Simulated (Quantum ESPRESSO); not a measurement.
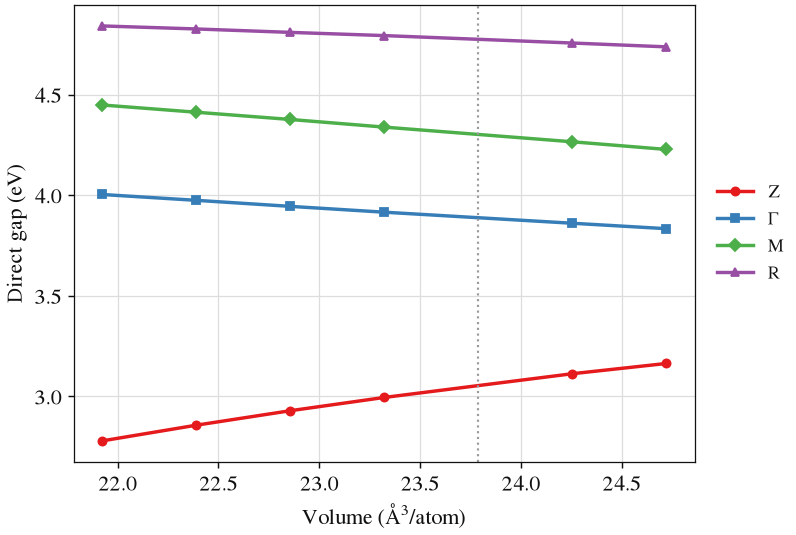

Direct gap at each named k point. One run is left out (dotted line).

System: BaHCl, space group P4/nmm, 6 atoms in the cell. The cell is scaled at fixed shape and fractional positions. At 23.32 Å³/atom, a = 4.408 Å, c = 7.202 Å (tetragonal axes). Quantum ESPRESSO 7.5; LDA, GBRV 1.5 LDA, no spin polarisation, no spin-orbit coupling, 6×6×4 k mesh, 612 eV cutoff, Fermi-Dirac smearing of 0.05 eV.

```csv
volume,Z (eV),Γ (eV),M (eV),R (eV),pressure (GPa)
21.92 Å³/atom,2.78,4.00,4.45,4.84,−0.7
22.39 Å³/atom,2.86,3.97,4.41,4.83,−1.6
22.86 Å³/atom,2.93,3.94,4.38,4.81,−2.3
23.32 Å³/atom,2.99,3.92,4.34,4.79,−2.9
24.26 Å³/atom,3.11,3.86,4.27,4.76,−4.0
24.72 Å³/atom,3.16,3.83,4.23,4.74,−4.4
```

### Fill in the row for 23.79 Å³/atom.

Fits through the other points against the logarithm of the volume give 3.05 eV at Z, 3.89 eV at Γ, 4.30 eV at M and 4.77 eV at R (straight lines). The run itself gives 3.06, 3.89, 4.30 and 4.78 eV, within 0.01 eV of the estimates.

### What are the deformation potentials dE/d ln V?

Straight lines against ln V have slopes of +3.2 eV at Z, −1.4 eV at Γ, −1.8 eV at M and −0.9 eV at R.

LDA, GGA and most meta-GGA functionals understate gaps.

Run times: 7 timed runs behind this (LDA single point; inputs of 6 atoms) took 28 to 36 s of wall time each (median 32 s), on 2 MPI ranks of Intel Xeon 6975P-C (Granite Rapids). Launch command: `OMP_NUM_THREADS=1 mpirun -n 2 pw.x -nk 2 -in pw.in > pw.out`. The hosts were shared with other jobs, which can slow a run.
